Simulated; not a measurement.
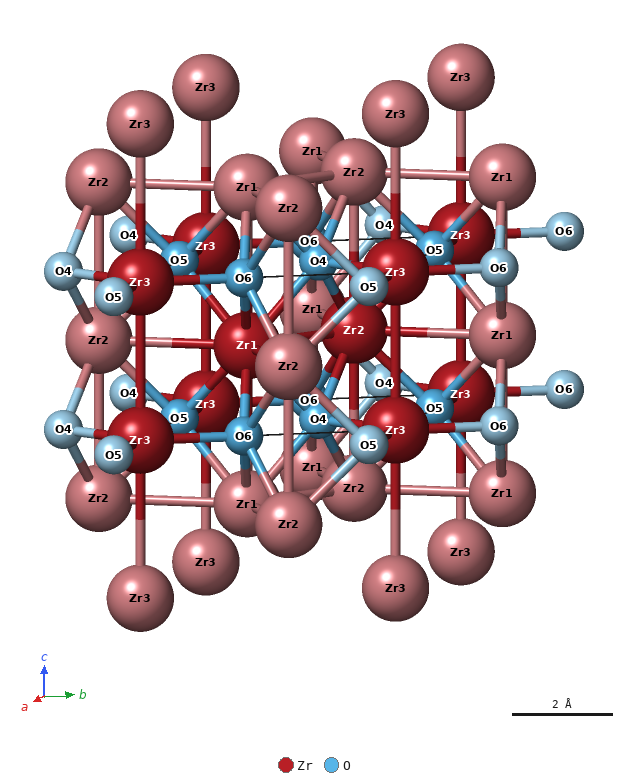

**Figure 1.** The input geometry (ball-and-stick view of the cell of the calculation, seen slightly off an axis; neighbours outside the cell are drawn fainter; atoms are numbered from 1 in the order of the input).

**Geometry relaxation, with input and output: ZrO (part 1 of 2)**

System: ZrO (P-62m, 6 atoms in the cell).
Method: DFT PBE, scalar-relativistic, plane waves, PAW, no spin polarisation.

The structure was made by swapping elements on the sites of another compound; it need not be a known phase. It belongs to a series of runs on one base structure; here: Ti -> Zr on all its sites, cell and atoms relaxed. Figures and captions count atoms from 1; the log counts them from 0 in places.

### The program's output
```
Engine: dft, x86_64-unknown-linux-gnu
Pseudopotentials: kind: paw
Pseudopotential: Zr, paw, valence charge 12, recommended cutoff 420 eV (normal), Zr.paw
Pseudopotential: O, paw, valence charge 6, recommended cutoff 420 eV (normal), O.paw
Functional definition: PBE
  parameter kappa = 0.804
  parameter beta = 0.06672455060314922
  exchange = pbe_x(kappa = kappa, mu = beta*pi^2/3)
  correlation = pbe_c(beta = beta)
Crystal: 6 atoms, lattice volume = 78.130 Å³
Basis set: ecut = 420 eV, 1529 PW (Γ), exchange–correlation on 72×72×48 points (8 copies of the dense FFT grid, shifted against one another)
Bands: 33, of which v1, the nominal top of the filled ones, is band 27 counted from 1 (26 counted from 0)
Symmetry: 12 space group operations
Space group: P-62m (ITA 189), of the structure as read, at distance tolerance 4.3e-5 Å
k-points: 133 of 1728 (time reversal used)
Non-local potential: Zr, projectors of the file, l = 0: 3, l = 1: 2, l = 2: 2, l = 3: 2
Non-local potential: O, projectors of the file, l = 0: 2, l = 1: 2, l = 2: 1
PAW form: soft (Blöchl's): semilocal exchange-correlation on the pseudo side does not see the compensation charge
PAW one-centre angular grid: Zr, 590 points (default); XC on 64 Gauss nodes
PAW one-centre angular grid: O, 110 points (default); XC on 64 Gauss nodes
Initial density: superposition of atomic densities (neutral atoms: chi_scale 0, normalization atom), corrected by the library's trained network
Initial wavefunctions: pseudopotential atomic-orbital guess
Functional: x = pbe(κ = 0.804, μ = 0.2195149727645171), c = pbe(β = 0.06672455060314922)
SCF iter   1: F=—  HF=-14262.301830 eV  |F-HF|=—  |Δ(HF+E_count)|=         —  Δρ=1.09e-2  dr2=9.10e-2  ethr=1.77e-3  ⟨swp⟩=4.2  Hψ=17092  notcnv=0
preconditioner: auto → Kerker (q_TF=auto, 2.565 Å⁻¹)  [metal: Δε(μ)=0.024 eV  Ē_g=17.694 eV  σ=0.100 eV  W_gap=0.14  n_scr=26 (ndim 8)  ℏωp=29.1 eV  f_vac=0.000  D(μ)=0.25/eV (n_scr^D=0)]
SCF iter   2: F=—  HF=-14262.287227 eV  |F-HF|=—  |Δ(HF+E_count)|=   1.46e-2  Δρ=4.68e-3  dr2=1.12e-2  ethr=1.69e-4  ⟨swp⟩=2.2  Hψ=6742  notcnv=0  defer=16
SCF iter   3: F=—  HF=-14262.288170 eV  |F-HF|=—  |Δ(HF+E_count)|=   9.43e-4  Δρ=2.35e-3  dr2=3.38e-3  ethr=2.07e-5  ⟨swp⟩=1.9  Hψ=4491  notcnv=0  defer=16
SCF iter   4: F=—  HF=-14262.288531 eV  |F-HF|=—  |Δ(HF+E_count)|=   3.60e-4  Δρ=6.20e-4  dr2=2.82e-4  ethr=6.26e-6  ⟨swp⟩=2.6  Hψ=6672  notcnv=0  defer=16
SCF iter   5: F=—  HF=-14262.288528 eV  |F-HF|=—  |Δ(HF+E_count)|=   2.81e-6  Δρ=1.61e-4  dr2=1.58e-5  ethr=5.23e-7  ⟨swp⟩=2.1  Hψ=6060  notcnv=0  defer=16
SCF iter   6: F=—  HF=-14262.288508 eV  |F-HF|=—  |Δ(HF+E_count)|=   1.99e-5  Δρ=2.91e-5  dr2=6.13e-7  ethr=2.92e-8  ⟨swp⟩=2.5  Hψ=7004  notcnv=0  defer=33
SCF iter   7: F=-14262.288508 eV  HF=-14262.288508 eV  |F-HF|=8.44e-9  |Δ(HF+E_count)|=   1.11e-7  Δρ=5.37e-6  dr2=3.05e-8  ethr=1.85e-10  ⟨swp⟩=13.0  Hψ=29917  notcnv=0
SCF 1 converged in 7 iterations: F = -14262.288508 eV  dr2 = 3.05e-8
  greatest PAW one-centre occupation: 0.996 electrons in one spin orbital (limit 2), on the Zr atom at site 2 (counted from 0), in its partial waves of l = 0
relax step   1: F+E_penalty+E_count = -14262.28850824 eV  Δ(F+E_penalty+E_count) = +0.000e0 eV  max|allowed force component| = 1.553e-3 eV/Å  Δτ_max = 0.0000 Å  P = -0.015 GPa  Ω = 78.130 Å³  (7 SCF iters, dr2 threshold 1.00e-7 eV, accepted)
Crystal: 6 atoms, lattice volume = 78.144 Å³
Basis set: ecut = 420 eV, 1553 PW (Γ), exchange–correlation on 72×72×48 points (8 copies of the dense FFT grid, shifted against one another)
Initial density: handed on by an earlier stage of this run
Initial wavefunctions: those handed on with the density
iter 1 solved again at ethr=8.40e-8 eV; its pass at ethr=3.10e-3 eV (dr2=4.53e-5 eV) is discarded
SCF iter   1: F=—  HF=-14262.288513 eV  |F-HF|=—  |Δ(HF+E_count)|=         —  Δρ=2.55e-4  dr2=5.18e-5  ethr=8.40e-8  ⟨swp⟩=3.0  Hψ=21938  notcnv=0
preconditioner: auto → Kerker (q_TF=auto, 2.565 Å⁻¹)  [metal: Δε(μ)=0.031 eV  Ē_g=17.659 eV  σ=0.100 eV  W_gap=0.17  n_scr=26 (ndim 8)  ℏωp=29.1 eV  f_vac=0.000  D(μ)=0.24/eV (n_scr^D=0)]
SCF iter   2: F=—  HF=-14262.288482 eV  |F-HF|=—  |Δ(HF+E_count)|=   3.10e-5  Δρ=1.29e-4  dr2=1.30e-5  ethr=8.40e-8  ⟨swp⟩=2.3  Hψ=5911  notcnv=0
SCF iter   3: F=—  HF=-14262.288479 eV  |F-HF|=—  |Δ(HF+E_count)|=   2.66e-6  Δρ=5.45e-5  dr2=2.40e-6  ethr=2.40e-8  ⟨swp⟩=2.2  Hψ=5868  notcnv=0
SCF iter   4: F=—  HF=-14262.288479 eV  |F-HF|=—  |Δ(HF+E_count)|=   5.52e-7  Δρ=1.61e-5  dr2=2.54e-7  ethr=4.45e-9  ⟨swp⟩=2.0  Hψ=6211  notcnv=0
SCF iter   5: F=-14262.288479 eV  HF=-14262.288479 eV  |F-HF|=1.81e-9  |Δ(HF+E_count)|=   4.49e-8  Δρ=5.33e-6  dr2=1.82e-8  ethr=1.05e-10  ⟨swp⟩=7.9  Hψ=24950  notcnv=0
SCF 2 converged in 5 iterations: F = -14262.288479 eV  dr2 = 1.82e-8
relax step   2: F+E_penalty+E_count = -14262.28847862 eV  Δ(F+E_penalty+E_count) = +2.962e-5 eV  max|allowed force component| = 4.843e-3 eV/Å  Δτ_max = 0.0013 Å  P = -0.020 GPa  Ω = 78.144 Å³  energy of the carried Pulay correction = -4.328e-5 eV  (5 SCF iters, dr2 threshold 5.69e-8 eV, accepted)
Initial wavefunctions: pseudopotential atomic-orbital guess (no wavefunctions were taken with the density)
iter 1 solved again at ethr=1.50e-8 eV; its pass at ethr=3.10e-3 eV (dr2=8.12e-6 eV) is discarded
SCF iter   1: F=—  HF=-14262.288526 eV  |F-HF|=—  |Δ(HF+E_count)|=         —  Δρ=4.51e-5  dr2=5.49e-8  ethr=1.50e-8  ⟨swp⟩=3.8  Hψ=30624  notcnv=0
preconditioner: auto → Kerker (q_TF=auto, 2.565 Å⁻¹)  [metal: Δε(μ)=0.029 eV  Ē_g=17.660 eV  σ=0.100 eV  W_gap=0.16  n_scr=26 (ndim 8)  ℏωp=29.1 eV  f_vac=0.000  D(μ)=0.24/eV (n_scr^D=0)]
SCF iter   2: F=—  HF=-14262.288509 eV  |F-HF|=—  |Δ(HF+E_count)|=   1.72e-5  Δρ=2.30e-5  dr2=1.82e-8  ethr=1.02e-10  ⟨swp⟩=2.0  Hψ=5728  notcnv=0
SCF iter   3: F=—  HF=-14262.288510 eV  |F-HF|=—  |Δ(HF+E_count)|=   1.70e-6  Δρ=1.35e-6  dr2=1.25e-9  ethr=3.37e-11  ⟨swp⟩=2.2  Hψ=7007  notcnv=0
SCF iter   4: F=—  HF=-14262.288510 eV  |F-HF|=—  |Δ(HF+E_count)|=   2.28e-9  Δρ=8.94e-7  dr2=4.87e-10  ethr=1.00e-12  ⟨swp⟩=7.5  Hψ=22570  notcnv=0
SCF iter   5: F=-14262.288510 eV  HF=-14262.288510 eV  |F-HF|=3.64e-12  |Δ(HF+E_count)|=  1.26e-10  Δρ=1.31e-7  dr2=4.57e-12  ethr=1.00e-12  ⟨swp⟩=6.0  Hψ=19181  notcnv=0
SCF 3 converged in 5 iterations: F = -14262.288510 eV  dr2 = 4.57e-12
relax step   3: F+E_penalty+E_count = -14262.28851044 eV  Δ(F+E_penalty+E_count) = -3.182e-5 eV  max|allowed force component| = 4.876e-3 eV/Å  Δτ_max = 0.0000 Å  P = -0.019 GPa  Ω = 78.144 Å³  stress off target by 6.33e-2 GPa  SCF on the basis re-selected at this cell (its energy is not comparable with the rows above)  (5 SCF iters)
```

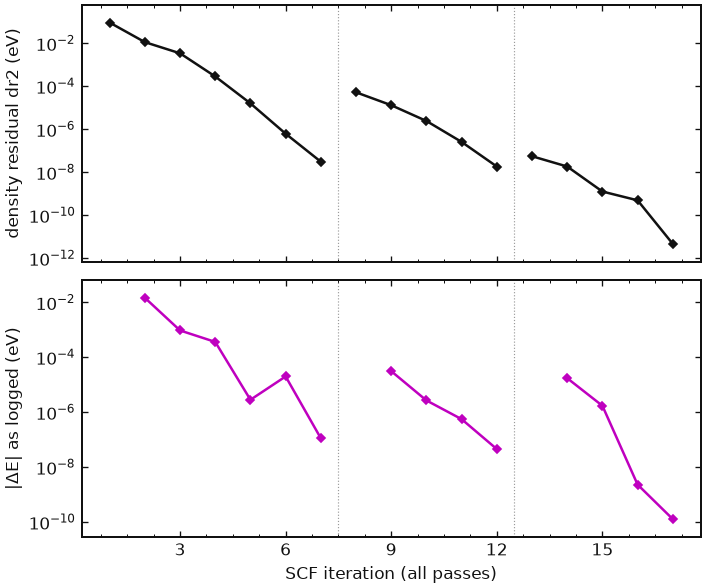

**Figure 2.** Convergence of the self-consistent field: density residual dr2 and size of the energy change against the SCF iteration. The dotted lines part the SCF passes of the relaxation: geometry steps, rejected trials and re-solves on a re-selected basis. The passes take 7, 5 and 5 iterations.

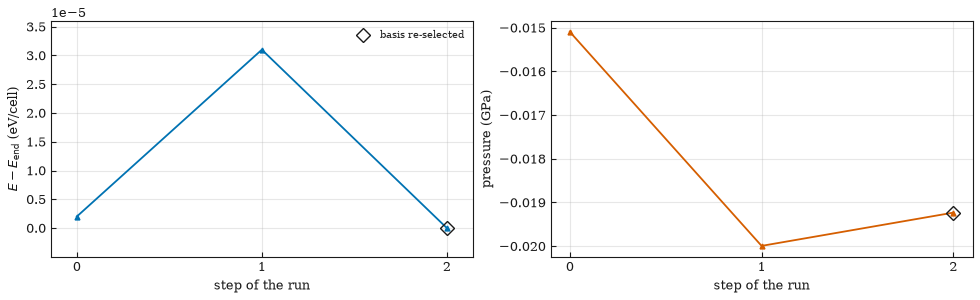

**Figure 3.** Progress of the relaxation, step by step (the first geometry is step 0 here and step 1 in the log). After 1 geometry step the energy has risen by next to nothing (0.0 meV per cell of the calculation). The largest force component goes from 0.0016 to 0.0049 eV/Å. Pressure: −0.02 GPa at the start and −0.02 GPa at the end. No atom moves by more than 0.005 Å relative to the cell. The space group stays P-62m (No. 189). A last SCF at the same geometry on a re-selected plane-wave basis shifts the energy by next to nothing (0.0 meV per cell of the calculation).

```
basis re-selected at this cell: Δ(F+E_penalty+E_count) = -3.182e-5 eV, ΔP = +0.001 GPa vs the last step (what re-selecting the basis moved, of the pressure what is left beyond the Pulay correction that the steps carried, after the strain that the cell walked since its last selection, with what the two solves' SCF thresholds leave and, on support functions, any second-order correction that the steps lacked; it is no measure of the basis error at this ecutwfc). This SCF's stress stands 6.33e-2 GPa from its target on what of the cell is left free (relax.cell.stress_tol is 1.00e-1 GPa) and its largest allowed force component is 4.88e-3 eV/Å (relax.f_tol is 1.00e-2 eV/Å): within both
SCF converged after 5 iterations
Free energy (F): -14262.288510 eV
Harris-Foulkes:  -14262.288510 eV  (|F-HF|=3.64e-12)
Internal energy: -14262.287291 eV  (E = F + TS)
E sigma→0 (E₀):  -14262.287901 eV
Entropy (-TS):   -0.001219 eV (-0.203 meV/atom)
Fermi energy:    16.482273 eV
--- Per-component energies (eV) ---
  E_band       = -172.983618
  E_kinetic    = 1533.684727
  E_local      = -2520.551677  (includes V_loc(G=0)·N_el)
  E_nonlocal   = 379.651289
  E_hartree    = 821.237503
  E_xc         = -711.033673
  E_vxc        = -861.787596  (∫ρ·V_xc dr)
  E_paw        = -9335.179055  (= ΣΔE_a)
  E_vpaw       = -346.462766  (= ΣTr[D̂ρ^β])
  E_aug_tail   = 0.007349  (compensation charges beyond the density's cutoff)
  E_ewald      = -4430.103755
  E_smearing   = -0.001219  (= −TS)
  E_closure    = 0.000000  (closes the sum)
  Σ components = -14262.288510   (vs F -14262.288510, Δ=0.00e0)
--- Forces (eV/Å), atoms counted from 1 ---
  atom   1  Zr    -0.00000000     0.00000000     0.00000000
  atom   2  Zr     0.00000000    -0.00000000     0.00000000
  atom   3  Zr     0.00000000     0.00000000     0.00000000
  atom   4  O     -0.00243821    -0.00422310     0.00000000
  atom   5  O      0.00487641     0.00000000     0.00000000
  atom   6  O     -0.00243821     0.00422310     0.00000000
  max |Σ_I F_I| component: 1.47e-16 eV/Å
--- Stress (GPa, compression-positive) ---
       -0.060510      -0.000000       0.000000
       -0.000000      -0.060510       0.000000
        0.000000       0.000000       0.063323
  P = ⅓ Tr σ = -0.0192 GPa (-0.192 kbar)
--- Band table (eV; the first three rows and the last of 133) ---
```

Time and hardware: the PBE cell relaxation behind this (6 atoms in its input) took 48 s on one thread of Intel Xeon 6975P-C (Granite Rapids), with a peak memory of 0.58 GiB. Launch command: `dft run input.yaml --threads 1 --pin off --max-ram 2560MiB --backend cpu --events-out ev --progress --plain --runs-dir out`. The host was shared, so the time is rough. The program was a development build.
